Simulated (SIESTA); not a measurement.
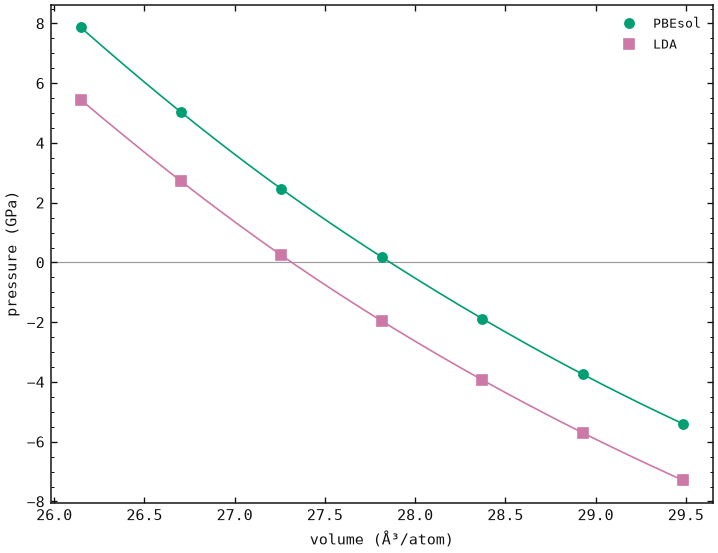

The figure shows the pressure against volume, with one curve for each functional, for WS₂ (space group P3m1).

Calculation (SIESTA 5.4.2): DFT in numerical atomic orbitals with pseudopotentials, no spin polarisation; energies at scaled volumes of the given cell, shape and fractions fixed, counted from the fit's minimum, third-order Birch-Murnaghan fit. All runs: no spin polarisation.

- k mesh: 8×8×1
- occupations: Fermi–Dirac
- smearing width: 0.05 eV
- potentials: PseudoDojo 0.4 standard, converted to PSML, two zetas on semicore shells

Question: Order the curves by fitted equilibrium volume, smallest first.

Answer: LDA 27.318, PBEsol 27.860 Å³/atom.

Question: Order the curves by fitted bulk modulus, smallest first.

Answer: PBEsol 107.9, LDA 113.0 GPa.

Keep in mind: mulliken charges mean little with such far-reaching orbitals; short basis over semicore shells; the atomic fractions, and in a volume scan the shape, are frozen while scaling, which makes layered, chain and framework solids too stiff.

Wall-clock times with 9 atoms in the input: LDA single point (7 runs), 5.8 to 6.9 min each; PBEsol single point (7 runs), 6.2 to 8.8 min each; LDA equation of state, 44 min; PBEsol equation of state, 49 min. They ran on one thread of Intel Xeon at 2.5 GHz (Skylake/Cascade Lake). This isn't a like-for-like benchmark. The hosts were shared with other jobs.
